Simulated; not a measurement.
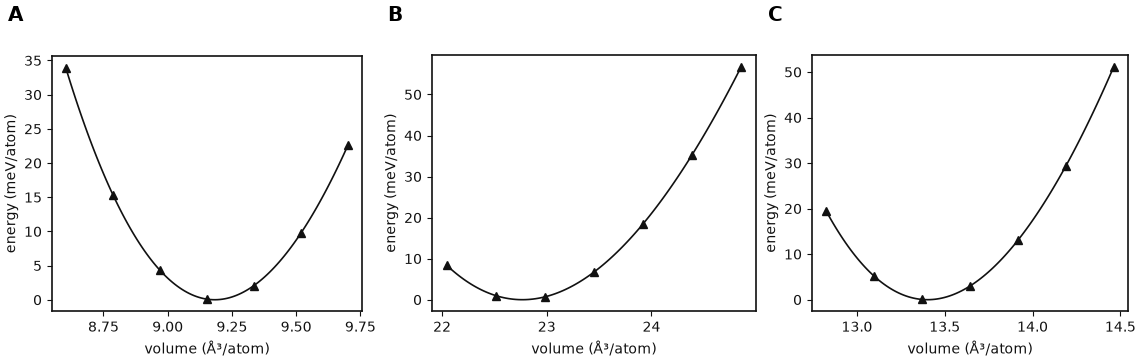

Each panel shows the energy against volume for one of these solids: C, C2/m (No. 12); CuPt, R-3m (No. 166); TaSe₂, R3m (No. 160).

How it was computed, with an electronic-structure code: plane-wave DFT, no spin polarisation; energies at scaled volumes of the given cell, shape and fractions fixed, counted from the fit's minimum, third-order Birch-Murnaghan fit. Level: PBEsol.

Match the panels to the solids.

Answer. A is C (energy from 0.08 meV/atom to 33.92 meV/atom, V0 9.183 Å³/atom, B0 269 GPa); B is TaSe₂ (energy from 0.68 meV/atom to 56.73 meV/atom, V0 22.77 Å³/atom, B0 111 GPa); C is CuPt (energy from 0.05 meV/atom to 51.11 meV/atom, V0 13.4 Å³/atom, B0 229 GPa).

For C, limits of the calculation: the atomic fractions, and in a volume scan the shape, are frozen while scaling, which makes layered, chain and framework solids too stiff.

For CuPt, limits of the calculation: spin-orbit coupling left out, heavy elements; the atomic fractions, and in a volume scan the shape, are frozen while scaling, which makes layered, chain and framework solids too stiff.

For TaSe₂, limits of the calculation: the atomic fractions, and in a volume scan the shape, are frozen while scaling, which makes layered, chain and framework solids too stiff.

Time and hardware: 3 timed runs behind this (PBEsol equation of state; inputs of 2 to 3 atoms) needed 14 to 58 s of wall time each, on 1 to 2 threads of various AMD EPYC and Intel Xeon processors. The hosts were shared with other jobs. The program was a development build.
